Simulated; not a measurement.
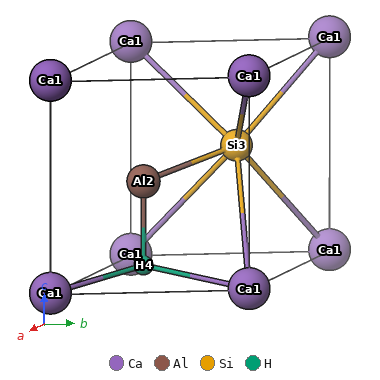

The system is CaAlSiH (P3m1, No. 156; 4 atoms in the cell); the picture shows the reference structure. 
- The energy is mapped over the lattice constants a and c of the conventional cell.
- The first coordinate is: lattice constant a (and b); the second: lattice constant c.
- Relaxed at each point: the atoms inside the fixed cell.
- Grid: 5 × 5 points.
- Points are written as (first, second).
- Energies are in meV/atom, from the lowest grid point.
- The band gap closes in part of the range.
- Method: DFT LDA, scalar-relativistic, plane waves, PAW. Settings: cutoff 520 eV, k-mesh 9×9×8 in the order of the run's cell vectors, gaussian smearing 0.03 eV, no spin polarisation.

Its coordinates:

```xyz
4
Lattice="4.0896 0.0000 0.0000 -2.0448 3.5417 0.0000 0.0000 0.0000 4.4576" Properties=species:S:1:pos:R:3 pbc="T T T"
Ca    4.0896    0.0000    0.0316
Al    2.0448    1.1806    2.0692
Si    0.0000    2.3611    2.5223
H     2.0448    1.1806    0.3101
```

Range: lattice constant a (and b) from 3.803 to 4.376 Å; lattice constant c from 4.101 to 4.814 Å.

> What will the energy surface look like?

The lowest grid point is at (4.090 Å, 4.458 Å). No other kind of well shows on this grid. The highest grid point, (3.803 Å, 4.101 Å), lies 203 meV/atom above the lowest. Round the minimum the valley is somewhat tilted: raising lattice constant a (and b) shifts the best value of lattice constant c downwards (coupling k₁₂/√(k₁₁k₂₂) about 0.4).

| lattice constant c ↓, lattice constant a (and b) → | 3.803 | 3.946 | 4.090 | 4.233 | 4.376 |
| --- | --- | --- | --- | --- | --- |
| 4.814 | 107 | 31 | 18 | 55 | 132 |
| 4.636 | 112 | 25 | 4 | 37 | 109 |
| 4.458 | 128 | 30 | 0 | 25 | 92 |
| 4.279 | 158 | 46 | 4 | 20 | 80 |
| 4.101 | 203 | 72 | 17 | 22 | 72 |

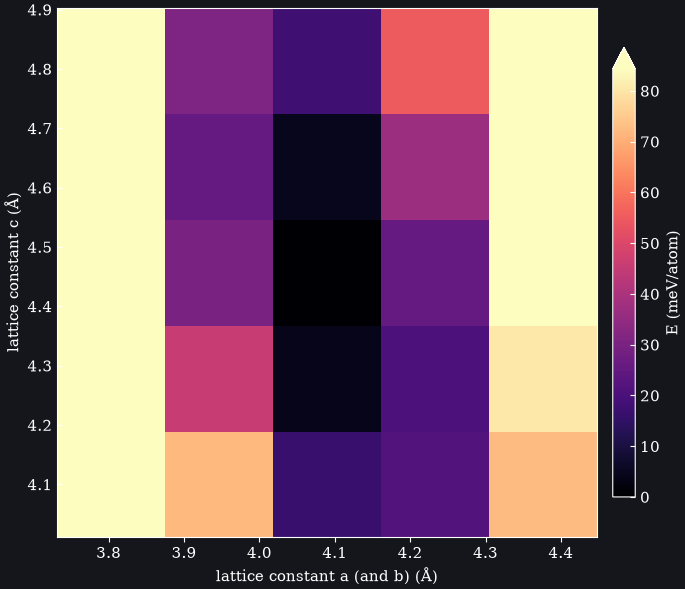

In the figure: one coloured cell a grid point, one colour for all values above the top of the scale.

Time for the 25 points that were run: 20 min on 1 thread of Intel(R) Xeon(R) Platinum 8259CL CPU @ 2.50GHz (Skylake/Cascade Lake), on a shared host.
